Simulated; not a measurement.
```cif
data_structure
_symmetry_space_group_name_H-M 'P 1'
_symmetry_Int_Tables_number 1
_cell_length_a 3.3118
_cell_length_b 4.9342
_cell_length_c 3.3118
_cell_angle_alpha 90.000
_cell_angle_beta 120.000
_cell_angle_gamma 90.000
_cell_volume 46.87
loop_
_atom_site_label
_atom_site_type_symbol
_atom_site_fract_x
_atom_site_fract_y
_atom_site_fract_z
_atom_site_occupancy
B1 B 0.60551 0.49962 0.33333 1
B2 B 0.39449 0.99962 0.66667 1
P1 P 0.73167 0.12538 0.33333 1
P2 P 0.26833 0.62538 0.66667 1
```

Space group P2₁; a structure from a database of computed crystals, not necessarily the ambient phase; changed on purpose from its base cell (mode 4 frozen in at -0.208 Å, strain +e along z and -e/2 along x and y -0.0700); not relaxed (largest force 1.2 eV/Å).

Computed with DFT PBE, scalar-relativistic, plane waves, PAW.

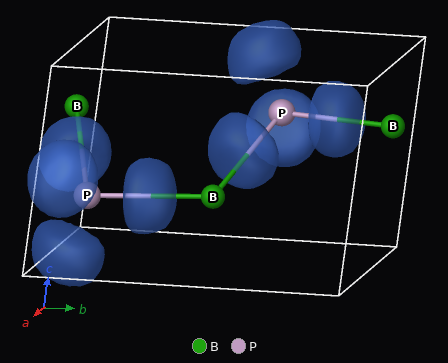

BP. Isosurface of the electron localisation function at 0.8 (blue), seen slightly off an axis. Only the valence region is drawn (cores and ρ < 0.01 e/Å³ removed). Sticks mark near contacts.

> Identify the bonds, lone pairs and shells in this picture.

At this value the surface marks out eight regions between bonded B–P atoms (shared pairs), counted in one cell of 4 atoms. Regions shared between cells count once.

Values along some short contacts:
B–P (1.89 Å): the ELF peaks at about 0.95 between the atoms (a shared electron pair). B–P (2.00 Å): the ELF peaks at about 0.95 between the atoms: a shared electron pair.

> Metal or insulator at this level of theory?

It is gapped, with a Kohn–Sham gap of 0.72 eV at the computed k-points, an upper bound to the gap of this method.

Cost: the PBE single point behind this (4 atoms in its input) took 56 s on one thread of Arm Neoverse N1, with a peak memory of 0.51 GiB. Launch command: `dft run input.yaml --threads 1 --pin off --max-ram 2048MiB --backend cpu --events-out ev --progress --plain --runs-dir out`. The host was shared, and the program was a development build.
